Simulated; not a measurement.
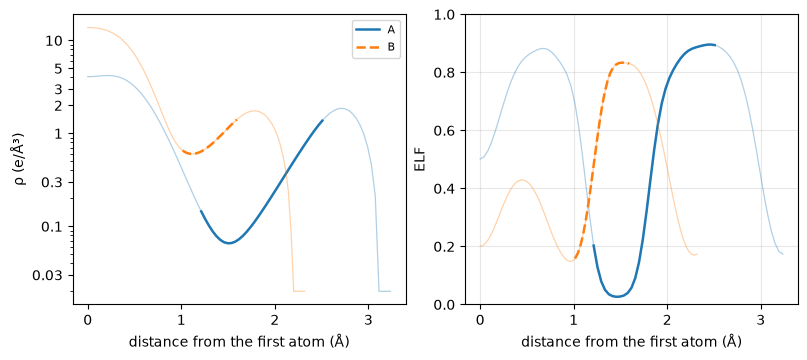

*K2PdCl4. Valence pseudo-density and electron localisation function along straight lines between neighbouring atoms. Thin, pale parts lie inside the atomic spheres.*

Space group P4/mmm; started from the measured structure prototype, which need not be the ambient phase.

Method: DFT, PBE0, plane waves, PAW.

The density is the valence pseudo-density of a PAW calculation; it isn't the true density close to the nuclei.

### Which curve belongs to which contact (K–Cl and Pd–Cl)? The first atom named is at distance zero.

Curve A: K–Cl (3.24 Å): the density is about 0.07 e/Å³ at the midpoint; the ELF is about 0.05 at the midpoint: an ionic contact with no shared pair. Curve B: Pd–Cl (2.32 Å): the density is about 0.61 e/Å³ at the midpoint; the ELF peaks at about 0.85 in the valence shell of Cl, 0.8 Å from its nucleus, and is about 0.35 at the midpoint.

Cost: the PBE0 single point behind this (7 atoms in its input) took 91 s of wall time on one NVIDIA H100 GPU, with 2 threads of AMD EPYC 7R13 (Zen 3). The host was shared with other jobs. The program was a development build.
